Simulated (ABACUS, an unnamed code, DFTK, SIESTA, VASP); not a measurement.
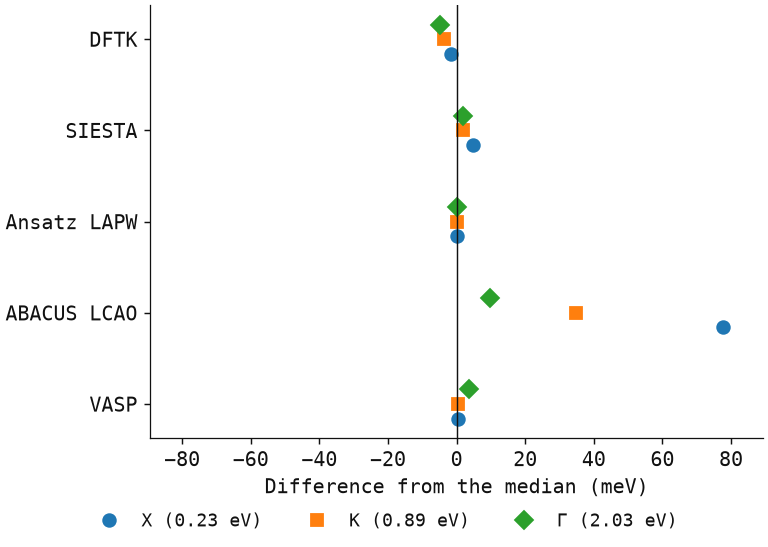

Lowest conduction level at each named k point, counted from the valence-band top at Γ, for Si, space group P-1 (No. 2), 2 atoms in the cell, atoms moved at random, drawn with an rms of 0.05 Å; a = 3.85 Å, b = 3.85 Å, c = 3.85 Å, α = 60.00°, β = 60.00°, γ = 60.00°. Five programs ran PBE (no spin polarisation, no spin-orbit coupling) on the same cell and 8×8×8 k mesh. The plot shows each result less the median of the plane-wave and all-electron runs, which the legend gives. In reduced coordinates of the cell that was run, X is (0.5, 0, 0.5) and K is (0.375, 0.375, 0.75).

> What spread should one expect between these programs?

The plane-wave and all-electron programs (DFTK, VASP and unnamed-code LAPW) agree within 9 meV at these points.

| program | kind | valence electrons | X (eV) | K (eV) | Γ (eV) |
| --- | --- | --- | --- | --- | --- |
| VASP | plane waves | 8 | 0.226 | 0.890 | 2.030 |
| ABACUS LCAO | local basis | 8 | 0.303 | 0.924 | 2.036 |
| unnamed-code LAPW | all-electron | – | 0.225 | 0.889 | 2.026 |
| SIESTA | local basis | 8 | 0.230 | 0.891 | 2.028 |
| DFTK | plane waves | 8 | 0.223 | 0.885 | 2.021 |

Settings. VASP PAW PBE potentials, release 64 (Si), 520 eV cutoff, Fermi-Dirac smearing of 0.05 eV (VASP 6.6.1). PseudoDojo NC SR 0.4.1 PBE standard, DZP LCAO (the cutoffs set its grid) basis, Fermi-Dirac smearing of 0.05 eV (ABACUS 3.10.1). all-electron LAPW, Fermi-Dirac smearing of 0.05 eV (unnamed code). PseudoDojo 0.4 standard (PBE files), DZP (energy shift 0.002 Ry) basis, Fermi-Dirac smearing of 0.05 eV (SIESTA 5.4.2). dojo.nc.sr.pbe.v0_4_1.standard.upf (PBE), 653 eV cutoff, Fermi-Dirac smearing of 0.05 eV (DFTK 0.8.2).

LDA, GGA and most meta-GGA functionals understate gaps. SIESTA and ABACUS LCAO: the basis of atomic orbitals isn't converged, which shifts gaps and empty levels. ABACUS LCAO: the atomic orbitals were generated for these runs and aren't a published set.

Time and hardware:

- DFTK: 1 thread of an Intel Xeon Platinum 8559C (Emerald Rapids), started by `julia --threads=1 run.jl`.
- VASP: 1 core of an Intel Xeon Platinum 8375C (Ice Lake), started by `mpirun -np 1 vasp_std > vasp.out`.
- unnamed code: 23 s of wall time on 1 thread of an Arm Neoverse V2, started by `dft run input.yaml --threads 1 --pin off --max-ram 2560MiB --backend cpu --events-out ev --progress --plain --runs-dir out`.
- ABACUS: 4 cores (one MPI rank each) of an AMD EPYC 7B13 (Zen 3), started by `OMP_NUM_THREADS=1 mpirun -np 4 abacus > log`.
- SIESTA: 1 thread of an Arm Neoverse V1, started by `siesta Si.fdf > Si.out 2>&1`.

Each time is that of a single run on a host shared with other jobs, which can slow it. A time includes anything else that the run computed. The unnamed code was a development build.
